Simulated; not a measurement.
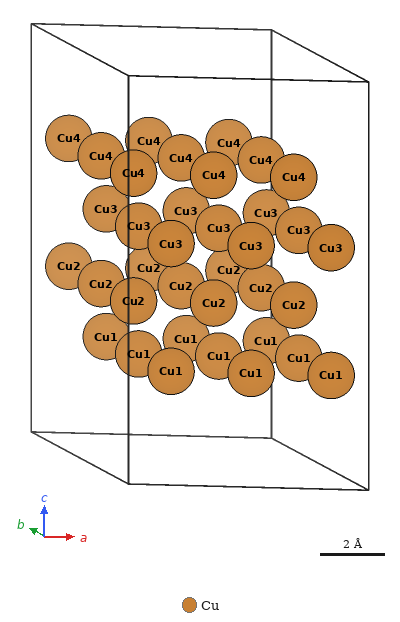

Figure 1. The starting structure (spheres-only view of the 3 × 3 repeat of the cell, with the vacuum cut short, seen slightly off an axis; atoms are numbered from 1 in the order of the input). An atom can appear more than once, as a periodic image.

**Cu: geometry relaxation (part 1 of 2)**

Cu (slab, 4 atoms in the cell), computed with DFT r2SCAN, scalar-relativistic, plane waves, PAW, no spin polarisation.

The structure derives from a Materials Project entry. The input holds or restrains some coordinates. Forces given for the steps count only the free coordinates. It belongs to a series of runs on one base structure; here: clean slab, lower half held. Figures and captions count atoms from 1; the log counts them from 0 in places.

What the program printed
```
Engine: dft, x86_64-unknown-linux-gnu
Pseudopotentials: kind: paw
Pseudopotential: Cu, paw, valence charge 19, recommended cutoff 500 eV (meta_gga), Cu.paw
Functional definition: r2SCAN
  parameter k0 = 0.174
  parameter k1 = 0.065
  parameter a1 = 4.9479
  exchange = r2scan_x(k0 = k0, k1 = k1, a1 = a1)
  correlation = r2scan_c
Crystal: 4 atoms, lattice volume = 128.628 Å³
Basis set: ecut = 500 eV, 3259 PW (Γ), exchange–correlation on 80×80×720 points (64 copies of the dense FFT grid, shifted against one another)
Bands: 46, of which v1, the nominal top of the filled ones, is band 38 counted from 1 (37 counted from 0)
Symmetry: 6 space group operations
k-points: 19 of 144 (time reversal used)
Non-local potential: Cu, projectors of the file, l = 0: 3, l = 1: 2, l = 2: 3, l = 3: 1
PAW form: soft (Blöchl's): semilocal exchange-correlation on the pseudo side does not see the compensation charge
PAW frozen core: Cu, regenerated for the run's functional (the file was generated under x = pbe(κ = 0.804, μ = 0.2195149727645171), c = pbe(β = 0.06672455060314922))
PAW one-centre angular grid: Cu, 590 points (default); XC on 160 Gauss nodes
Initial density: superposition of atomic densities (neutral atoms: chi_scale 0, normalization atom), corrected by the library's trained network
Initial wavefunctions: pseudopotential atomic-orbital guess
Functional: x = r2scan, c = r2scan; τ floored in thin density (d = 2e-4 eV/Å³)
SCF iter   1: F=—  HF=-26523.910928 eV  |F-HF|=—  |Δ(HF+E_count)|=         —  Δρ=2.63e-2  dr2=5.31e-1  dr2_τ=3.85e-3  ethr=1.77e-3  p=0.000 e·Å  D=4.63e-13 V/Å  ΔV_dip=-0.00 eV  dr2_dipole=3.17e-7  V_vac-E_F(+/−)=5.08/5.08 eV  ⟨swp⟩=7.9  Hψ=3773  notcnv=0  defer=14
efield: sawtooth ramp at fractional position 0.9800 (placed from the atoms, in the widest stretch of the axis that holds none; the zero of the levels goes with the place), width 0.0400; the density the first Hamiltonian is built on has a dipole p = 0.000 e·Å; the dipole correction subtracts the counter field D = 4.63e-13 V/Å, which shifts the + side's vacuum level by -0.00 eV against the − side's; the planar-averaged density in the ramp window peaks in size at 2.7e-5 e/Å³
preconditioner: auto → LDOS  [metal: Δε(μ)=0.083 eV  Ē_g=9.164 eV  σ=0.100 eV  W_gap=0.40  n_scr=18 (ndim 8)  ℏωp=21.7 eV  f_vac=0.601  D(μ)=1.31/eV (n_scr^D=10)  β→1.0]
SCF iter   2: F=—  HF=-26524.606447 eV  |F-HF|=—  |Δ(HF+E_count)|=   6.96e-1  Δρ=6.95e-2  dr2=3.67e0  dr2_τ=1.71e-2  ethr=6.99e-4  p=0.000 e·Å  D=2.07e-5 V/Å  ΔV_dip=-0.00 eV  dr2_dipole=5.30e-7  V_vac-E_F(+/−)=4.50/4.51 eV  ⟨swp⟩=3.0  Hψ=2312  notcnv=0  defer=39  recentre
SCF iter   3: F=—  HF=-26523.848880 eV  |F-HF|=—  |Δ(HF+E_count)|=   7.58e-1  Δρ=9.12e-3  dr2=6.75e-2  dr2_τ=5.25e-4  ethr=6.99e-4  p=0.000 e·Å  D=2.04e-6 V/Å  ΔV_dip=-0.00 eV  dr2_dipole=7.10e-8  V_vac-E_F(+/−)=5.01/5.01 eV  ⟨swp⟩=3.0  Hψ=2048  notcnv=0  defer=38
SCF iter   4: F=—  HF=-26523.835612 eV  |F-HF|=—  |Δ(HF+E_count)|=   1.33e-2  Δρ=1.73e-3  dr2=3.53e-3  dr2_τ=1.43e-5  ethr=8.88e-5  p=-0.000 e·Å  D=-7.00e-7 V/Å  ΔV_dip=0.00 eV  dr2_dipole=7.96e-9  V_vac-E_F(+/−)=4.93/4.93 eV  ⟨swp⟩=2.0  Hψ=1517  notcnv=0  defer=38
SCF iter   5: F=—  HF=-26523.835090 eV  |F-HF|=—  |Δ(HF+E_count)|=   5.21e-4  Δρ=6.76e-4  dr2=8.76e-4  dr2_τ=3.35e-6  ethr=4.65e-6  p=0.000 e·Å  D=1.35e-6 V/Å  ΔV_dip=-0.00 eV  dr2_dipole=5.70e-11  V_vac-E_F(+/−)=4.91/4.91 eV  ⟨swp⟩=2.1  Hψ=1318  notcnv=0  defer=38
SCF iter   6: F=—  HF=-26523.835166 eV  |F-HF|=—  |Δ(HF+E_count)|=   7.61e-5  Δρ=2.74e-4  dr2=6.58e-5  dr2_τ=1.77e-6  ethr=1.15e-6  p=0.000 e·Å  D=1.91e-6 V/Å  ΔV_dip=-0.00 eV  dr2_dipole=7.88e-10  V_vac-E_F(+/−)=4.85/4.85 eV  ⟨swp⟩=2.1  Hψ=1281  notcnv=0  defer=38
SCF iter   7: F=-26523.835186 eV  HF=-26523.835189 eV  |F-HF|=3.50e-6  |Δ(HF+E_count)|=   2.31e-5  Δρ=5.95e-5  dr2=1.02e-5  dr2_τ=1.37e-7  ethr=2.96e-8  p=-0.000 e·Å  D=-4.72e-7 V/Å  ΔV_dip=0.00 eV  dr2_dipole=1.34e-11  V_vac-E_F(+/−)=4.86/4.86 eV  ⟨swp⟩=20.3  Hψ=9699  notcnv=0
SCF 1 converged in 7 iterations: F = -26523.835186 eV  dr2 = 1.02e-5
  greatest PAW one-centre occupation: 1.000 electrons in one spin orbital (limit 2), on the Cu atom at site 0 (counted from 0), in its partial waves of l = 0
relax step   1: F+E_penalty+E_count = -26523.83518591 eV  Δ(F+E_penalty+E_count) = +0.000e0 eV  max|allowed force component| = 9.107e-2 eV/Å  Δτ_max = 0.0000 Å  (7 SCF iters, dr2 threshold 2.25e-5 eV, accepted)
Initial density: handed on by an earlier stage of this run
Initial wavefunctions: those handed on with the density
iter 1 solved again at ethr=9.49e-6 eV; its pass at ethr=3.10e-3 eV (dr2=7.21e-3 eV) is discarded
SCF iter   1: F=—  HF=-26523.820222 eV  |F-HF|=—  |Δ(HF+E_count)|=         —  Δρ=1.32e-3  dr2=6.82e-3  dr2_τ=2.07e-2  ethr=9.49e-6  p=-0.000 e·Å  D=-4.39e-7 V/Å  ΔV_dip=0.00 eV  dr2_dipole=1.77e-3  V_vac-E_F(+/−)=4.86/4.86 eV  ⟨swp⟩=2.1  Hψ=2668  notcnv=0  defer=40
efield: sawtooth ramp at fractional position 0.9800 (handed on by an earlier solve), width 0.0400; the density the first Hamiltonian is built on has a dipole p = -0.000 e·Å; the dipole correction subtracts the counter field D = -4.39e-7 V/Å, which shifts the + side's vacuum level by +0.00 eV against the − side's; the planar-averaged density in the ramp window peaks in size at 1.1e-6 e/Å³
preconditioner: auto → LDOS  [metal: Δε(μ)=0.064 eV  Ē_g=9.007 eV  σ=0.100 eV  W_gap=0.35  n_scr=18 (ndim 8)  ℏωp=21.7 eV  f_vac=0.602  D(μ)=1.77/eV (n_scr^D=10)  β→1.0]
SCF iter   2: F=—  HF=-26523.837115 eV  |F-HF|=—  |Δ(HF+E_count)|=   1.69e-2  Δρ=1.18e-3  dr2=6.91e-3  dr2_τ=2.03e-5  ethr=8.98e-6  p=0.002 e·Å  D=3.32e-3 V/Å  ΔV_dip=-0.08 eV  dr2_dipole=1.84e-3  V_vac-E_F(+/−)=4.78/4.85 eV  ⟨swp⟩=2.1  Hψ=1634  notcnv=0  defer=40
SCF iter   3: F=—  HF=-26523.836348 eV  |F-HF|=—  |Δ(HF+E_count)|=   7.67e-4  Δρ=5.01e-4  dr2=1.32e-3  dr2_τ=3.50e-6  ethr=8.98e-6  p=0.001 e·Å  D=1.66e-3 V/Å  ΔV_dip=-0.04 eV  dr2_dipole=3.77e-4  V_vac-E_F(+/−)=4.81/4.85 eV  ⟨swp⟩=1.7  Hψ=918  notcnv=0  defer=40
SCF iter   4: F=—  HF=-26523.836337 eV  |F-HF|=—  |Δ(HF+E_count)|=   1.10e-5  Δρ=4.56e-4  dr2=2.92e-4  dr2_τ=1.25e-6  ethr=1.73e-6  p=0.001 e·Å  D=8.60e-4 V/Å  ΔV_dip=-0.02 eV  dr2_dipole=6.15e-5  V_vac-E_F(+/−)=4.83/4.85 eV  ⟨swp⟩=2.5  Hψ=1243  notcnv=0  defer=40
SCF iter   5: F=—  HF=-26523.836297 eV  |F-HF|=—  |Δ(HF+E_count)|=   3.98e-5  Δρ=1.32e-4  dr2=1.98e-5  dr2_τ=2.10e-7  ethr=3.84e-7  p=0.000 e·Å  D=3.93e-4 V/Å  ΔV_dip=-0.01 eV  dr2_dipole=2.85e-6  V_vac-E_F(+/−)=4.84/4.85 eV  ⟨swp⟩=2.0  Hψ=1254  notcnv=0  defer=40
SCF iter   6: F=—  HF=-26523.836296 eV  |F-HF|=—  |Δ(HF+E_count)|=   8.66e-7  Δρ=5.69e-5  dr2=2.89e-6  dr2_τ=3.56e-8  ethr=2.61e-8  p=0.000 e·Å  D=2.66e-4 V/Å  ΔV_dip=-0.01 eV  dr2_dipole=2.34e-7  V_vac-E_F(+/−)=4.84/4.85 eV  ⟨swp⟩=3.2  Hψ=1788  notcnv=0  defer=40
SCF iter   7: F=—  HF=-26523.836296 eV  |F-HF|=—  |Δ(HF+E_count)|=   1.46e-8  Δρ=1.17e-5  dr2=4.84e-7  dr2_τ=6.49e-9  ethr=3.81e-9  p=0.000 e·Å  D=2.49e-4 V/Å  ΔV_dip=-0.01 eV  dr2_dipole=2.22e-7  V_vac-E_F(+/−)=4.84/4.85 eV  ⟨swp⟩=2.0  Hψ=1225  notcnv=0  defer=40
SCF iter   8: F=—  HF=-26523.836297 eV  |F-HF|=—  |Δ(HF+E_count)|=   1.89e-7  Δρ=9.81e-6  dr2=2.82e-7  dr2_τ=1.11e-9  ethr=1.32e-10  p=0.000 e·Å  D=2.20e-4 V/Å  ΔV_dip=-0.01 eV  dr2_dipole=1.10e-7  V_vac-E_F(+/−)=4.84/4.85 eV  ⟨swp⟩=17.7  Hψ=7422  notcnv=0
SCF iter   9: F=-26523.836297 eV  HF=-26523.836297 eV  |F-HF|=1.13e-7  |Δ(HF+E_count)|=   4.41e-9  Δρ=3.63e-6  dr2=9.28e-8  dr2_τ=4.03e-10  ethr=1.32e-10  p=0.000 e·Å  D=2.02e-4 V/Å  ΔV_dip=-0.00 eV  dr2_dipole=3.52e-8  V_vac-E_F(+/−)=4.84/4.85 eV  ⟨swp⟩=10.8  Hψ=6705  notcnv=0
SCF 2 converged in 9 iterations: F = -26523.836297 eV  dr2 = 9.28e-8
relax step   2: F+E_penalty+E_count = -26523.83629656 eV  Δ(F+E_penalty+E_count) = -1.111e-3 eV  max|allowed force component| = 5.710e-2 eV/Å  Δτ_max = 0.0157 Å  (9 SCF iters, accepted)
SCF iter   1: F=—  HF=-26523.800098 eV  |F-HF|=—  |Δ(HF+E_count)|=         —  Δρ=2.03e-3  dr2=1.67e-2  dr2_τ=4.87e-2  ethr=2.12e-4  p=0.000 e·Å  D=2.02e-4 V/Å  ΔV_dip=-0.00 eV  dr2_dipole=4.81e-3  V_vac-E_F(+/−)=4.84/4.85 eV  ⟨swp⟩=3.4  Hψ=1788  notcnv=0  defer=40
efield: sawtooth ramp at fractional position 0.9800 (handed on by an earlier solve), width 0.0400; the density the first Hamiltonian is built on has a dipole p = 0.000 e·Å; the dipole correction subtracts the counter field D = 2.02e-4 V/Å, which shifts the + side's vacuum level by -0.00 eV against the − side's; the planar-averaged density in the ramp window peaks in size at 9.3e-7 e/Å³
preconditioner: auto → LDOS  [metal: Δε(μ)=0.038 eV  Ē_g=9.021 eV  σ=0.100 eV  W_gap=0.21  n_scr=18 (ndim 8)  ℏωp=21.7 eV  f_vac=0.602  D(μ)=1.67/eV (n_scr^D=10)  β→1.0]
SCF iter   2: F=—  HF=-26523.838871 eV  |F-HF|=—  |Δ(HF+E_count)|=   3.88e-2  Δρ=1.75e-3  dr2=1.73e-2  dr2_τ=4.73e-5  ethr=2.19e-5  p=0.004 e·Å  D=5.29e-3 V/Å  ΔV_dip=-0.12 eV  dr2_dipole=4.95e-3  V_vac-E_F(+/−)=4.73/4.85 eV  ⟨swp⟩=2.0  Hψ=1817  notcnv=0  defer=40
SCF iter   3: F=—  HF=-26523.837076 eV  |F-HF|=—  |Δ(HF+E_count)|=   1.79e-3  Δρ=7.58e-4  dr2=3.25e-3  dr2_τ=6.83e-6  ethr=2.19e-5  p=0.002 e·Å  D=2.73e-3 V/Å  ΔV_dip=-0.06 eV  dr2_dipole=1.02e-3  V_vac-E_F(+/−)=4.79/4.85 eV  ⟨swp⟩=1.8  Hψ=916  notcnv=0  defer=40
SCF iter   4: F=—  HF=-26523.837031 eV  |F-HF|=—  |Δ(HF+E_count)|=   4.46e-5  Δρ=6.21e-4  dr2=7.20e-4  dr2_τ=2.18e-6  ethr=4.28e-6  p=0.001 e·Å  D=1.60e-3 V/Å  ΔV_dip=-0.04 eV  dr2_dipole=1.90e-4  V_vac-E_F(+/−)=4.81/4.85 eV  ⟨swp⟩=2.3  Hψ=1223  notcnv=0  defer=40
SCF iter   5: F=—  HF=-26523.836936 eV  |F-HF|=—  |Δ(HF+E_count)|=   9.56e-5  Δρ=1.81e-4  dr2=3.79e-5  dr2_τ=4.03e-7  ethr=9.47e-7  p=0.001 e·Å  D=7.87e-4 V/Å  ΔV_dip=-0.02 eV  dr2_dipole=5.54e-6  V_vac-E_F(+/−)=4.83/4.85 eV  ⟨swp⟩=2.0  Hψ=1239  notcnv=0  defer=40
SCF iter   6: F=—  HF=-26523.836942 eV  |F-HF|=—  |Δ(HF+E_count)|=   6.54e-6  Δρ=8.34e-5  dr2=6.72e-6  dr2_τ=7.28e-8  ethr=4.98e-8  p=0.000 e·Å  D=6.44e-4 V/Å  ΔV_dip=-0.01 eV  dr2_dipole=1.03e-6  V_vac-E_F(+/−)=4.83/4.85 eV  ⟨swp⟩=2.6  Hψ=1537  notcnv=0  defer=40
SCF iter   7: F=—  HF=-26523.836942 eV  |F-HF|=—  |Δ(HF+E_count)|=   1.38e-8  Δρ=2.00e-5  dr2=1.32e-6  dr2_τ=1.43e-8  ethr=8.84e-9  p=0.000 e·Å  D=5.97e-4 V/Å  ΔV_dip=-0.01 eV  dr2_dipole=5.45e-7  V_vac-E_F(+/−)=4.83/4.85 eV  ⟨swp⟩=2.3  Hψ=1332  notcnv=0  defer=40
SCF iter   8: F=—  HF=-26523.836943 eV  |F-HF|=—  |Δ(HF+E_count)|=   4.36e-7  Δρ=1.43e-5  dr2=7.28e-7  dr2_τ=3.02e-9  ethr=1.74e-9  p=0.000 e·Å  D=5.50e-4 V/Å  ΔV_dip=-0.01 eV  dr2_dipole=2.90e-7  V_vac-E_F(+/−)=4.84/4.85 eV  ⟨swp⟩=2.1  Hψ=1239  notcnv=0  defer=40
SCF iter   9: F=—  HF=-26523.836943 eV  |F-HF|=—  |Δ(HF+E_count)|=   7.33e-9  Δρ=4.82e-6  dr2=2.00e-7  dr2_τ=1.04e-9  ethr=9.58e-10  p=0.000 e·Å  D=5.19e-4 V/Å  ΔV_dip=-0.01 eV  dr2_dipole=7.51e-8  V_vac-E_F(+/−)=4.84/4.85 eV  ⟨swp⟩=1.4  Hψ=880  notcnv=0  defer=40
SCF iter  10: F=-26523.836943 eV  HF=-26523.836943 eV  |F-HF|=1.12e-9  |Δ(HF+E_count)|=   9.45e-9  Δρ=3.03e-6  dr2=1.05e-8  dr2_τ=1.30e-10  ethr=1.32e-10  p=0.000 e·Å  D=4.97e-4 V/Å  ΔV_dip=-0.01 eV  dr2_dipole=8.12e-10  V_vac-E_F(+/−)=4.84/4.85 eV  ⟨swp⟩=17.5  Hψ=7107  notcnv=0
SCF 3 converged in 10 iterations: F = -26523.836943 eV  dr2 = 1.05e-8
relax step   3: F+E_penalty+E_count = -26523.83694255 eV  Δ(F+E_penalty+E_count) = -6.460e-4 eV  max|allowed force component| = 1.201e-3 eV/Å  Δτ_max = 0.0245 Å  (10 SCF iters, accepted)
iter 1 solved again at ethr=1.37e-11 eV; its pass at ethr=3.10e-3 eV (dr2=1.04e-8 eV) is discarded
SCF iter   1: F=—  HF=-26523.836943 eV  |F-HF|=—  |Δ(HF+E_count)|=         —  Δρ=3.03e-6  dr2=1.05e-8  dr2_τ=1.30e-10  ethr=1.37e-11  p=0.000 e·Å  D=4.97e-4 V/Å  ΔV_dip=-0.01 eV  dr2_dipole=8.12e-10  V_vac-E_F(+/−)=4.84/4.85 eV  ⟨swp⟩=1.0  Hψ=2998  notcnv=0
efield: sawtooth ramp at fractional position 0.9800 (kept from the solve that this one continues, or follows in the run), width 0.0400; the density the first Hamiltonian is built on has a dipole p = 0.000 e·Å; the dipole correction subtracts the counter field D = 4.97e-4 V/Å, which shifts the + side's vacuum level by -0.01 eV against the − side's; the planar-averaged density in the ramp window peaks in size at 9.7e-7 e/Å³
preconditioner: auto → LDOS  [metal: Δε(μ)=0.068 eV  Ē_g=9.017 eV  σ=0.100 eV  W_gap=0.37  n_scr=18 (ndim 8)  ℏωp=21.7 eV  f_vac=0.602  D(μ)=1.79/eV (n_scr^D=10)  β→1.0]
SCF iter   2: F=-26523.836943 eV  HF=-26523.836943 eV  |F-HF|=1.26e-8  |Δ(HF+E_count)|=   7.92e-9  Δρ=4.08e-6  dr2=1.27e-8  dr2_τ=8.01e-11  ethr=1.37e-11  p=0.000 e·Å  D=4.94e-4 V/Å  ΔV_dip=-0.01 eV  dr2_dipole=1.42e-10  V_vac-E_F(+/−)=4.84/4.85 eV  ⟨swp⟩=12.3  Hψ=6589  notcnv=0
SCF 4 converged in 2 iterations: F = -26523.836943 eV  dr2 = 1.27e-8
```

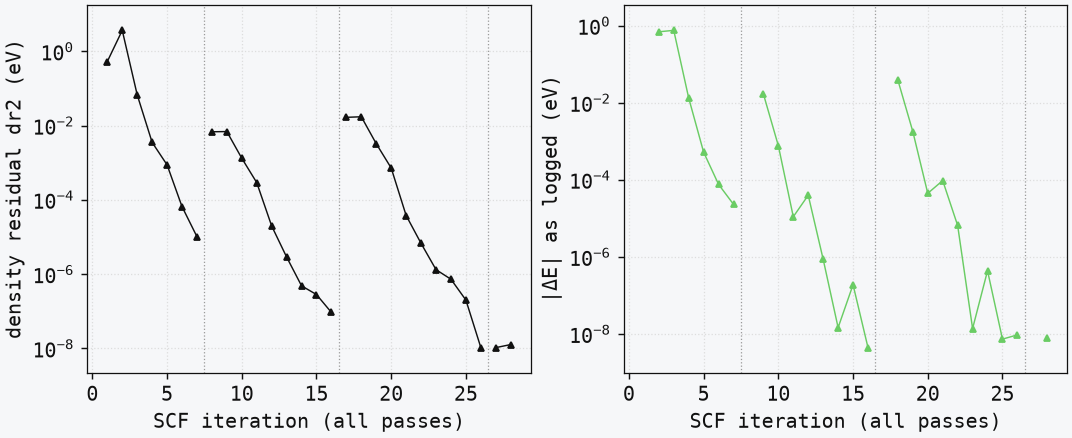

Figure 2. Convergence of the self-consistent field: density residual dr2 and size of the energy change against the SCF iteration. Dotted lines part the SCF passes that the log prints in full.

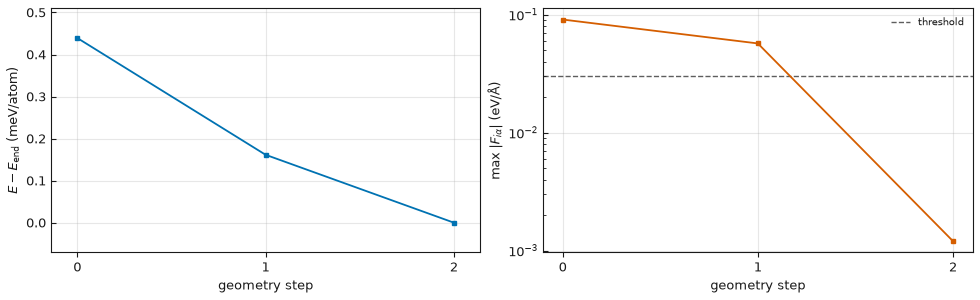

Figure 3. Progress of the restrained relaxation, step by step (the first geometry is step 0 here and step 1 in the log).

Cost: a run of the r2SCAN relaxation behind this (4 atoms in its input) took 22 s of wall time on 2 threads of AMD EPYC 9R45 (Zen 5), with a peak memory of 0.78 GiB. Command: `dft run input.yaml --threads 2 --pin off --max-ram 5120MiB --backend cpu --events-out ev --progress --plain --runs-dir out`. The host was shared, and the program was a development build.
